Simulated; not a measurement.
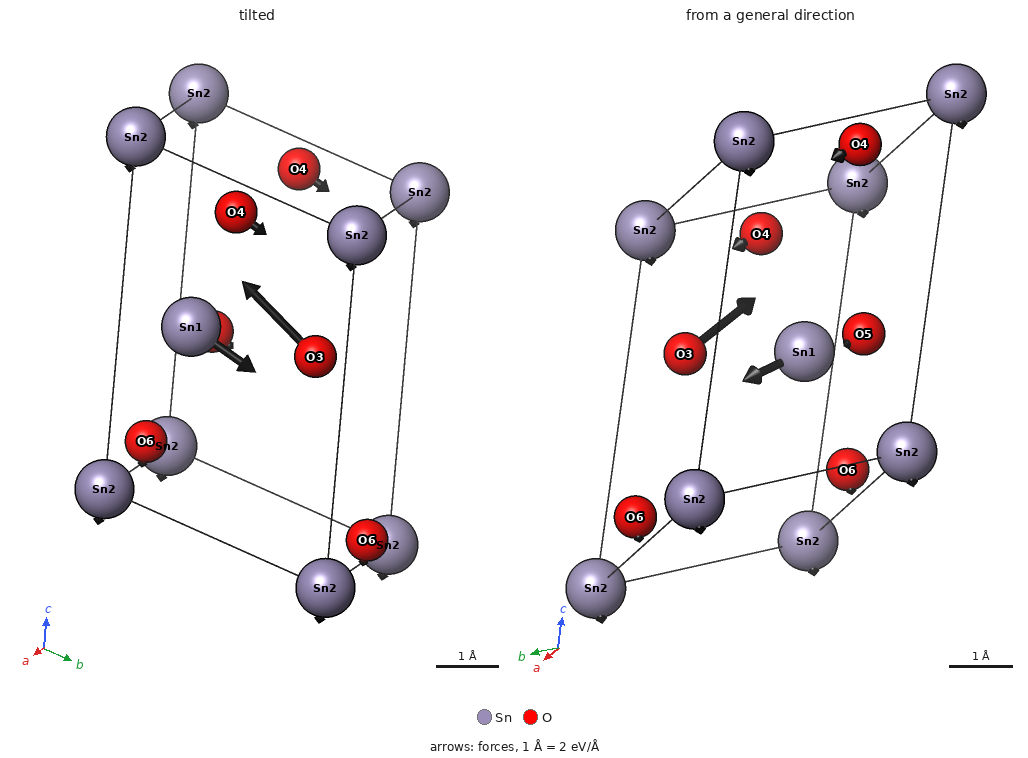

The figure gives a spheres-only picture of the atoms, viewed slightly off an axis and from a general direction. Lines trace the edges of the cell (the run's own, in a reduced setting). The arrows are the computed forces on the atoms.

System: SnO2. Results below were computed with an electronic-structure code, DFT r2SCAN, scalar-relativistic, plane waves, PAW; the settings were a 500 eV plane-wave basis, k-points about 0.22 Å⁻¹ apart, Gaussian smearing of 0.05 eV, no spin polarisation.

Q: Could this be the end point of a relaxation?

A: No. The atoms still feel forces of up to about 2.8 eV/Å, far above a usual threshold of 0.01 to 0.03 eV/Å.

Q: On which atom is the force largest?

A: O3, about 2.8 eV/Å.

Its origin is a structure listed in the Materials Project. The cell was then strained or its atoms displaced on purpose. The program was used for an electronic-structure calculation on it.

Time and hardware: the r2SCAN single point behind this (6 atoms in its input) took 1.7 min on one thread of Intel Xeon at 2.7 GHz, with a peak memory of 0.99 GiB. The host was shared, and the program was a development build.
